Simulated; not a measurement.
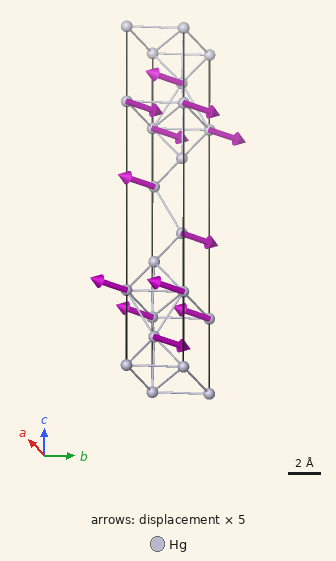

A relaxation of crystalline Hg (set up in C2/m). The starting structure is drawn; purple arrows show the displacements (the part carried along by the change of the cell is left out), magnified 5 times.

Style: ball-and-stick. Shown: the conventional cell (3 times the calculation's cell), from a free direction. Lengths and directions refer to the drawn axes.

These are results of an electronic-structure code, DFT PBE+D3(BJ), scalar-relativistic, plane waves, PAW, not measurements. Set-up: plane-wave cutoff 420 eV; k-point mesh 12 × 12 × 4; occupations gaussian; smearing width 0.02 eV; no spin polarisation; cell and atoms relaxed; force threshold 0.005 eV/Å; at most 80 steps.

What did the optimiser do to the structure, and how much energy did it gain?

Answer. The energy falls by 0.163 eV per cell of the calculation in 14 accepted moves (20 points after the start). Largest force component: 0.0013 eV/Å at the start, 0.00017 eV/Å at the end. Pressure: −1.73 GPa at the start and −0.01 GPa at the end. The line search rejected the trial steps at points 4, 10, 15, 18 of the run, counted from 0. At 2 points the geometry stayed and the basis and grid were re-selected for the new cell (energy shift of 3.8 meV per cell of the calculation at most each time). The largest moves relative to the cell, 0.55 Å, are those of Hg atoms. The volume changes by −20.3 %, with a = b 3.606 → 3.229 Å (−10.4 %), c 25.332 → 23.269 Å (−8.1 %), α 90.0° → 85.6°, β 90.0° → 94.4°, γ 119.9° → 109.8°. Near-neighbour distances that change, for instance: Hg–Hg 3.606 → 3.229 Å, Hg–Hg 3.519 → 3.175 Å, Hg–Hg 3.458 → 3.175 Å, Hg–Hg 3.469 → 3.687 Å. The space group, which depends on the tolerance, stays C2/m (No. 12). The run took roughly 4 core-minutes on a shared host.

Hardware used: 2 threads of Intel Xeon 6975P-C (Granite Rapids). The machine was shared with other jobs. The program was a development build.
